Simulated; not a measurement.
# Single-point calculation, with input and output: V4GeS8 (part 2 of 2)

Continued. System: V4GeS8 (Imm2, 13 atoms in the cell). Method: DFT PBE+U, scalar-relativistic, plane waves, PAW, Ueff = 3.25 eV on V d, spin-polarised; cutoff 420 eV, 4×4×4 k-mesh, Gaussian smearing of 0.05 eV, collinear spins. The structure derives from a Materials Project entry.

Geometry of the input (Å; fractional positions):
```
-3.5275  3.5321  5.0872
3.5275  -3.5321  5.0872
3.5275  3.5321  -5.0872
V  0.3984  0.6128  0.7855
V  0.8273  0.6128  0.2145
V  0.3823  0.1575  0.7752
V  0.3823  0.6070  0.2248
Ge 1.0043  1.0043  0.0000
S  0.6171  0.3610  0.7440
S  0.6171  0.8731  0.2560
S  0.1327  0.8612  0.7285
S  0.1327  0.4042  0.2715
S  0.1309  0.3771  0.7538
S  0.6232  0.3771  0.2462
S  0.6075  0.8669  0.7406
S  0.1263  0.8669  0.2594
```

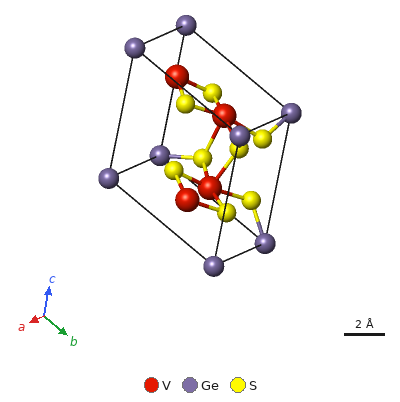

**Figure 1.** The structure as given in the input (ball-and-stick view of the cell of the calculation, seen slightly off an axis).

Log, continued:
```
SCF iter   1: F=—  HF=-23161.105543 eV  |F-HF|=—  |Δ(HF+E_count)|=         —  Δρ=1.15e-4 (↑1.03e-4 ↓1.15e-4)  dr2=1.88e-4  dr2_m=7.52e-6  M=3.998 μB ∫|m|=9.190 μB  β_m=0.30  ethr=2.72e-7  ⟨swp⟩=3.1  Hψ=34124  notcnv=0
preconditioner: auto → Resta (q_TF=auto, 2.388 Å⁻¹)  ε∞=7.5  [insulator: Δε(μ)=0.127 eV  Ē_g=7.790 eV  σ=0.050 eV  W_gap=0.92  n_scr=58 (ndim 8)  ℏωp=19.8 eV  f_vac=0.020  D(μ)=0.10/eV (n_scr^D=0)  ε∞_Penn≈7.5]
spin=Collinear: Resta preconditioning applied to the charge; magnetization (m = ρ↑ − ρ↓) channel mixes plain (no charge-response kernel on spin).
SCF iter   2: F=—  HF=-23161.105521 eV  |F-HF|=—  |Δ(HF+E_count)|=   2.24e-5  Δρ=6.28e-5 (↑5.26e-5 ↓6.28e-5)  dr2=5.41e-5  dr2_m=3.16e-6  M=3.998 μB ∫|m|=9.188 μB  β_m=0.40  ethr=1.65e-7  ⟨swp⟩=1.0  Hψ=5328  notcnv=0
SCF iter   3: F=—  HF=-23161.105364 eV  |F-HF|=—  |Δ(HF+E_count)|=   1.57e-4  Δρ=3.51e-5 (↑3.49e-5 ↓3.51e-5)  dr2=1.51e-5  dr2_m=1.37e-6  M=3.998 μB ∫|m|=9.187 μB  β_m=0.51  ethr=4.75e-8  ⟨swp⟩=1.7  Hψ=6668  notcnv=0
SCF iter   4: F=—  HF=-23161.105365 eV  |F-HF|=—  |Δ(HF+E_count)|=   8.31e-7  Δρ=2.24e-5 (↑2.24e-5 ↓1.19e-5)  dr2=2.10e-6  dr2_m=3.07e-7  M=3.998 μB ∫|m|=9.186 μB  β_m=0.69  ethr=1.33e-8  ⟨swp⟩=2.0  Hψ=7615  notcnv=0
SCF iter   5: F=—  HF=-23161.105367 eV  |F-HF|=—  |Δ(HF+E_count)|=   2.02e-6  Δρ=3.15e-5 (↑3.15e-5 ↓7.50e-6)  dr2=4.71e-6  dr2_m=4.34e-7  M=3.998 μB ∫|m|=9.185 μB  β_m=0.61  ethr=1.84e-9  ⟨swp⟩=2.0  Hψ=9180  notcnv=0
SCF iter   6: F=—  HF=-23161.105368 eV  |F-HF|=—  |Δ(HF+E_count)|=   7.65e-7  Δρ=1.24e-5 (↑1.24e-5 ↓5.69e-6)  dr2=3.85e-7  dr2_m=9.14e-8  M=3.998 μB ∫|m|=9.185 μB  β_m=0.81  ethr=1.84e-9  ⟨swp⟩=2.0  Hψ=9252  notcnv=0
SCF iter   7: F=—  HF=-23161.105369 eV  |F-HF|=—  |Δ(HF+E_count)|=   1.32e-6  Δρ=1.18e-5 (↑1.18e-5 ↓4.23e-6)  dr2=5.58e-7  dr2_m=6.40e-8  M=3.998 μB ∫|m|=9.185 μB  β_m=0.90  ethr=3.38e-10  ⟨swp⟩=2.0  Hψ=9396  notcnv=0
SCF iter   8: F=—  HF=-23161.105370 eV  |F-HF|=—  |Δ(HF+E_count)|=   7.89e-7  Δρ=9.48e-6 (↑9.48e-6 ↓5.80e-6)  dr2=5.02e-7  dr2_m=4.23e-8  M=3.998 μB ∫|m|=9.184 μB  β_m=0.95  ethr=3.38e-10  ⟨swp⟩=2.0  Hψ=9396  notcnv=0
SCF iter   9: F=—  HF=-23161.105371 eV  |F-HF|=—  |Δ(HF+E_count)|=   7.54e-7  Δρ=7.56e-6 (↑7.56e-6 ↓2.62e-6)  dr2=2.17e-7  dr2_m=2.77e-8  M=3.998 μB ∫|m|=9.184 μB  β_m=0.98  ethr=3.38e-10  ⟨swp⟩=2.0  Hψ=9360  notcnv=0
SCF iter  10: F=—  HF=-23161.105371 eV  |F-HF|=—  |Δ(HF+E_count)|=   4.34e-7  Δρ=1.01e-5 (↑1.01e-5 ↓5.57e-6)  dr2=6.97e-7  dr2_m=3.62e-8  M=3.998 μB ∫|m|=9.184 μB  β_m=0.80  ethr=8.77e-11  ⟨swp⟩=5.0  Hψ=19465  notcnv=0  recentre
SCF iter  11: F=—  HF=-23161.105371 eV  |F-HF|=—  |Δ(HF+E_count)|=   1.21e-7  Δρ=6.19e-6 (↑6.19e-6 ↓4.26e-6)  dr2=2.65e-7  dr2_m=1.76e-8  M=3.998 μB ∫|m|=9.185 μB  β_m=0.78  ethr=1.91e-10  ⟨swp⟩=2.0  Hψ=9397  notcnv=0
SCF iter  12: F=-23161.105371 eV  HF=-23161.105371 eV  |F-HF|=5.19e-9  |Δ(HF+E_count)|=   7.22e-8  Δρ=3.60e-6 (↑3.60e-6 ↓1.04e-6)  dr2=3.61e-8  dr2_m=7.39e-9  M=3.998 μB ∫|m|=9.185 μB  ethr=8.77e-11  ⟨swp⟩=2.0  Hψ=18855  notcnv=0
SCF 1 converged in 12 iterations: F = -23161.105371 eV  dr2 = 3.61e-8
  greatest PAW one-centre occupation: 1.000 electrons in one spin orbital (limit 2), on the V atom at site 1 (counted from 0), in its partial waves of l = 0
SCF converged after 12 iterations
Magnetization: 3.9983 μB (58.9992 up, 55.0008 down)
Absolute magnetization: 9.1822 μB (∫|ρ↑−ρ↓|, with the PAW one-centre terms)
Spin contamination: 2.1607 ħ² per cell (⟨S²⟩ above its minimum at these occupations)
Per-site moments (μB) at R_I (Å): [(1.8534408447298287, 0.9727142947986125), (1.6986652567738025, 0.9727142947986125), (1.7441704813673342, 0.9709693687985237), (-1.6147123937590941, 0.9709693686957971), (0.013738562051944077, 0.950715284747265), (-0.13100571669757363, 0.9727142947986125), (-0.0792044694413682, 0.972714294802447), (-0.05118441547272648, 0.9564495243216417), (-0.023704880244501146, 0.9564495243216419), (-0.028792924870383242, 0.9709693686957971), (-0.0491459620019086, 0.9709693686957971), (-0.015285564894004629, 0.9507152847472652), (-0.01919643336855604, 0.950715284747265)]
Free energy (F): -23161.105371 eV
Harris-Foulkes:  -23161.105371 eV  (|F-HF|=5.19e-9)
Internal energy: -23161.105233 eV  (E = F + TS)
E sigma→0 (E₀):  -23161.105302 eV
Entropy (-TS):   -0.000139 eV (-0.011 meV/atom)
Fermi energy:    7.484590 eV
--- Per-component energies (eV) ---
  E_band       = -1175.996729
  E_kinetic    = 2298.219624
  E_local      = -10139.055817  (includes V_loc(G=0)·N_el)
  E_nonlocal   = 471.983306
  E_hartree    = 4382.821962
  E_xc         = -1369.443049
  E_vxc        = -1418.763931  (∫ρ·V_xc dr)
  E_hubbard    = 8.426705  (on-site DFT+U / exact-exchange correction)
  E_vhub       = -6.401675  (the Hubbard potential's part of the band-sum identity)
  E_paw        = -11277.631428  (= ΣΔE_a)
  E_vpaw       = -1147.630567  (= ΣTr[D̂ρ^β])
  E_aug_tail   = 0.001411  (compensation charges beyond the density's cutoff)
  E_ewald      = -7536.427946
  E_smearing   = -0.000139  (= −TS)
  E_closure    = -0.000000  (closes the sum)
  Σ components = -23161.105371   (vs F -23161.105371, Δ=0.00e0)
--- Forces (eV/Å), atoms counted from 1 ---
  atom   1  V      0.08775075    -0.15138067     0.37949063
  atom   2  V     -0.11923725     0.53306989    -0.22634322
  atom   3  V     -0.55811716    -0.20585938    -0.05492926
  atom   4  V      0.42805493    -0.12081545    -0.05867063
  atom   5  Ge     0.10782649    -0.06109282    -0.11760531
  atom   6  S      0.29070986    -0.04109018     0.00599876
  atom   7  S     -0.19636281    -0.16574181     0.09774963
  atom   8  S      0.02285449    -0.06333531    -0.01325849
  atom   9  S     -0.16228766    -0.06307837    -0.06484002
  atom  10  S      0.01372138     0.16165276    -0.25832480
  atom  11  S      0.13666505     0.12170762     0.32897777
  atom  12  S     -0.02652579     0.06659616     0.01775628
  atom  13  S     -0.02504497    -0.01067080    -0.03599069
  max |Σ_I F_I| component: 3.84e-5 eV/Å
--- Stress (GPa, compression-positive) ---
        0.239025      -0.077317       0.191772
       -0.077353       0.627375      -0.005036
        0.191775      -0.005020       0.191564
  P = ⅓ Tr σ = 0.3527 GPa (3.527 kbar)
--- Band table (eV; the first three rows and the last of 72) ---
  k-point 0 ↑: bands = ["-57.6608", "-57.5028", "-57.2751", "-55.6805", "-31.5824", "-31.5670", "-31.4776", "-31.3944", "-31.3441", "-31.2520", "-31.1580", "-31.1532", "-30.9380", "-30.0830", "-29.5215", "-28.9940", "-17.9942", "-17.9923", "-17.9888", "-17.9592", "-17.9572", "-6.6647", "-4.9721", "-4.9214", "-4.9006", "-4.6365", "-4.0721", "-3.9763", "-3.9322", "-1.4446", "1.9400", "1.9539", "2.0562", "2.8252", "3.2858", "3.3554", "4.0588", "4.0870", "4.2467", "4.7135", "4.8845", "4.9367", "5.1318", "5.2728", "5.3574", "5.4836", "5.4882", "5.5500", "5.7325", "5.7955", "5.8120", "5.9628", "6.0437", "6.1960", "6.4062", "6.7269", "7.1421", "7.1904", "7.3685", "7.8142", "8.5554", "8.6845", "8.7684", "9.8104", "10.0913", "10.3159", "10.4026", "10.4084", "10.5580", "10.5638", "10.6739", "10.8259", "10.9170", "11.3115"]
  k-point 1 ↑: bands = ["-57.6608", "-57.5029", "-57.2751", "-55.6804", "-31.5821", "-31.5670", "-31.4775", "-31.3943", "-31.3430", "-31.2533", "-31.1579", "-31.1533", "-30.9380", "-30.0831", "-29.5216", "-28.9941", "-17.9942", "-17.9923", "-17.9888", "-17.9592", "-17.9572", "-6.4712", "-5.2671", "-4.9681", "-4.9445", "-4.6151", "-4.1485", "-3.9845", "-3.9565", "-0.9749", "2.1294", "2.3769", "2.4144", "2.9951", "3.3159", "3.4678", "3.6200", "3.9144", "4.0366", "4.5651", "4.6691", "4.8074", "4.8391", "5.0804", "5.1873", "5.2164", "5.3714", "5.4478", "5.5474", "5.6762", "5.8401", "5.8855", "5.9858", "6.3351", "6.4271", "6.6336", "6.8961", "7.1482", "7.3947", "8.3090", "8.6708", "8.7764", "8.9653", "9.5128", "9.6574", "10.0308", "10.1707", "10.3839", "10.5217", "10.6319", "10.7872", "11.0809", "11.3434", "11.4545"]
  k-point 2 ↑: bands = ["-57.6608", "-57.5030", "-57.2752", "-55.6804", "-31.5818", "-31.5669", "-31.4774", "-31.3942", "-31.3418", "-31.2546", "-31.1579", "-31.1535", "-30.9379", "-30.0832", "-29.5216", "-28.9942", "-17.9942", "-17.9923", "-17.9888", "-17.9592", "-17.9572", "-6.1281", "-5.6842", "-4.9885", "-4.9738", "-4.6538", "-4.2511", "-3.9851", "-3.9465", "-0.3865", "1.7926", "3.1648", "3.2087", "3.3119", "3.3988", "3.4643", "3.5583", "3.7839", "3.9461", "4.1401", "4.2186", "4.4442", "4.5972", "4.6568", "4.9701", "5.0502", "5.1012", "5.3449", "5.4150", "5.5547", "5.7455", "5.8087", "5.9367", "6.1607", "6.5061", "6.8194", "6.8927", "7.1404", "7.3712", "8.6398", "8.7663", "8.8693", "9.0382", "9.2799", "9.4133", "9.7933", "10.1482", "10.2504", "10.3538", "10.4955", "10.9009", "11.0570", "11.3617", "11.5945"]
  k-point 35 ↓: bands = ["-57.4440", "-55.7980", "-55.5939", "-55.2497", "-31.4319", "-31.2614", "-31.1440", "-29.9623", "-29.8913", "-29.8497", "-29.5885", "-29.5518", "-29.2548", "-29.1257", "-28.8738", "-28.5391", "-17.9897", "-17.9868", "-17.9845", "-17.9542", "-17.9528", "-6.1682", "-5.6941", "-5.0104", "-4.9555", "-4.7128", "-4.3022", "-4.0672", "-3.9634", "-0.3904", "1.8663", "3.3268", "3.3568", "3.5478", "3.5614", "3.7340", "3.8237", "3.9020", "4.1964", "4.2512", "4.4667", "4.6632", "4.7801", "5.0359", "5.1455", "5.2500", "5.4376", "5.5744", "5.7444", "5.9564", "6.0324", "6.1325", "6.4252", "6.9037", "7.0428", "8.7752", "8.9587", "9.4804", "9.8678", "10.0141", "10.1564", "10.2965", "10.4450", "10.4921", "10.6091", "10.9380", "11.1642", "11.2392", "11.5099", "11.5872", "11.6424", "11.7528", "11.8029", "11.8615"]
Occupation matrices written to [file]
--- Löwdin populations: 13 sites ---
  site symbol       q [e]    m [muB]
     0      V     12.1258     2.3105
     1      V     12.0880     2.0960
     2      V     12.0917     2.1476
     3      V     12.0880    -1.9600
     4     Ge     13.3777     0.0307
     5      S      6.4390    -0.2288
     6      S      6.4676    -0.1375
     7      S      6.4043    -0.0851
     8      S      6.4107    -0.0377
     9      S      6.4850    -0.0526
    10      S      6.4669    -0.0845
    11      S      6.4235    -0.0253
    12      S      6.4198    -0.0313
  spilling = 0.006247 (of n_electrons = 114.000000)
--- Occupation matrices: 4 shells (run DFT+U table (all-electron-ortho-atomic); ε = 1.75e-2) ---
  V0 d_3D: site group Cs (m)
  V0 d_3D up     Tr n = 2.9483  λ = 0.262 0.364 0.408 0.949 0.965  [z2 0.65 A'(1.00) | xy 0.99 A''(0.99) | x2-y2 0.64 A'(0.99) | 2× xz 0.50 A'(0.50)]
  V0 d_3D dn     Tr n = 0.6630  λ = 0.057 0.063 0.079 0.220 0.245  [3× x2-y2 0.33 A'(0.67) | z2 0.99 A'(0.99) | xy 0.99 A''(0.99)]
  V1 d_3D: site group Cs (m)
  V1 d_3D up     Tr n = 2.8188  λ = 0.202 0.362 0.387 0.902 0.967  [xz 0.90 A''(0.94) | z2 0.52 A'(0.55) | xy 0.51 A''(0.58) | x2-y2 0.96 A'(1.00) | yz 0.96 A'(0.97)]
  V1 d_3D dn     Tr n = 0.7457  λ = 0.064 0.075 0.091 0.248 0.267  [3× x2-y2 0.33 A'(0.67) | xy 0.61 A''(0.61) | z2 0.60 A'(0.61)]
  V2 d_3D: site group Cs (m)
  V2 d_3D up     Tr n = 2.8461  λ = 0.187 0.357 0.385 0.947 0.969  [xz 0.45 A'(0.83) | z2 0.94 A'(0.98) | xy 0.97 A''(0.97) | xz 0.52 A'(0.79) | yz 0.63 A''(0.63)]
  V2 d_3D dn     Tr n = 0.7244  λ = 0.064 0.065 0.089 0.244 0.263  [2× yz 0.38 A'(0.62) | x2-y2 0.45 A'(0.77) | z2 0.81 A'(0.81) | xy 0.81 A''(0.81)]
  V3 d_3D: site group Cs (m)
  V3 d_3D up     Tr n = 0.8088  λ = 0.068 0.071 0.111 0.269 0.289  [2× yz 0.49 A'(0.51) | x2-y2 0.53 A'(0.98) | z2 0.96 A'(1.00) | xy 0.99 A''(1.00)]
  V3 d_3D dn     Tr n = 2.7556  λ = 0.129 0.331 0.374 0.946 0.976  [x2-y2 0.61 A'(0.98) | z2 0.98 A'(0.98) | xy 0.97 A''(0.98) | xz 0.63 A'(1.00) | yz 0.96 A''(0.97)]
  Tr n, λ and their labels are of the run-group-symmetrised matrices; stabiliser: 1 of 8 elements of G0×{1,Θ} (closed), max defect 7.0e-16 at τ = 3.7e-3
```

File populations.tsv:
```
# site	symbol	l	j	q_up	q_dn
# orbitals = lowdin
# n_electrons = 114.000000
# spilling = 0.006247
# projection_atom_V: [Ne] 3s2 3p6 3d3 4s2
# projection_atom_Ge: [Ar] 3d10 4s2 4p2
# projection_atom_S: [Ne] 3s2 3p4
0	V	0_3S	-	0.996396	0.996570
0	V	0_4S	-	0.270430	0.244352
0	V	1_3P	-	2.997757	2.997984
0	V	2_3D	-	2.953609	0.668739
1	V	0_3S	-	0.996309	0.996458
1	V	0_4S	-	0.273878	0.249942
1	V	1_3P	-	2.997684	2.998012
1	V	2_3D	-	2.824110	0.751602
2	V	0_3S	-	0.996336	0.996453
2	V	0_4S	-	0.274018	0.247198
2	V	1_3P	-	2.997777	2.997973
2	V	2_3D	-	2.851507	0.730393
3	V	0_3S	-	0.996434	0.996323
3	V	0_4S	-	0.254861	0.268905
3	V	1_3P	-	2.997861	2.997875
3	V	2_3D	-	0.814848	2.760889
4	Ge	0_4S	-	0.669139	0.660494
4	Ge	1_4P	-	1.036069	1.013948
4	Ge	2_3D	-	4.999016	4.999058
5	S	0_3S	-	0.911749	0.909562
5	S	1_3P	-	2.193344	2.424297
6	S	0_3S	-	0.910228	0.910036
6	S	1_3P	-	2.254836	2.392478
7	S	0_3S	-	0.874451	0.876470
7	S	1_3P	-	2.285136	2.368235
8	S	0_3S	-	0.875131	0.876503
8	S	1_3P	-	2.311361	2.347727
9	S	0_3S	-	0.909867	0.909213
9	S	1_3P	-	2.306302	2.359601
10	S	0_3S	-	0.910175	0.909398
10	S	1_3P	-	2.280993	2.366319
11	S	0_3S	-	0.876558	0.875456
11	S	1_3P	-	2.322526	2.348968
12	S	0_3S	-	0.876385	0.874867
12	S	1_3P	-	2.317847	2.350672
```

Key numbers:

| quantity | value |
| --- | --- |
| outcome | converged |
| space group (tolerance 0.01 Å) | Imm2 (44) |
| electrons treated | 114 |
| free energy | −23161.1054 eV |
| Fermi energy | 7.485 eV |
| gap on the k-point mesh | 0.12 eV |
| net moment of the cell | 4.00 μB |
| integrated absolute moment | 9.18 μB |
| pressure | 0.35 GPa |
| largest force (length of the vector) | 0.597 eV/Å |
| hardware | 8 threads of Intel Xeon (Sapphire Rapids), 64 GiB of memory available, shared host |
| wall time | 20 s (CPU time 2.4 min) |
| peak memory | 1.9 GiB |
